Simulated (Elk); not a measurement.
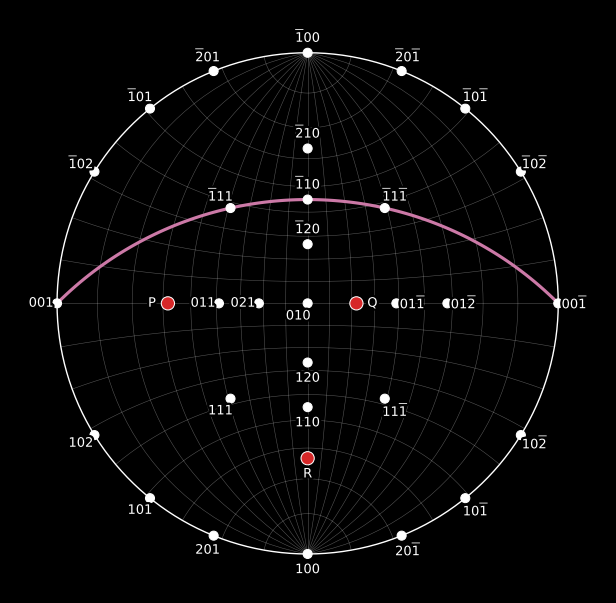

Stereographic projection of plane normals (upper hemisphere) centred on (0 1 0). Crystal: YbPb, a calculation's input that goes back to an entry of the Crystallography Open Database (an earlier step may have relaxed or displaced it). Symmetry computed with spglib at a tolerance of 0.002 Å; standard conventional cell.

a = 3.596 Å, b = 3.596 Å, c = 4.443 Å, α = 90.00°, β = 90.00°, γ = 90.00°.

Q: Index the poles marked P, Q, R.

A: P is (0 1 2), 58.3° from the centre; Q is (0 2 −1), 22.0° from the centre; R is (2 1 0), 63.4° from the centre.

Q: Which zone does the coloured great circle trace?

A: The zone [1 1 0]: its poles satisfy h + k = 0.

Q: What is the angle between the normals of (0 1 −2) and (−2 0 1), and what are their d_hkl = 1/|g|?

A: 108.6°; d = 1.890 Å and 1.667 Å.

Timing: the calculation behind this (2 atoms in its input) took 1.7 min of wall time on one thread (processor not recorded).
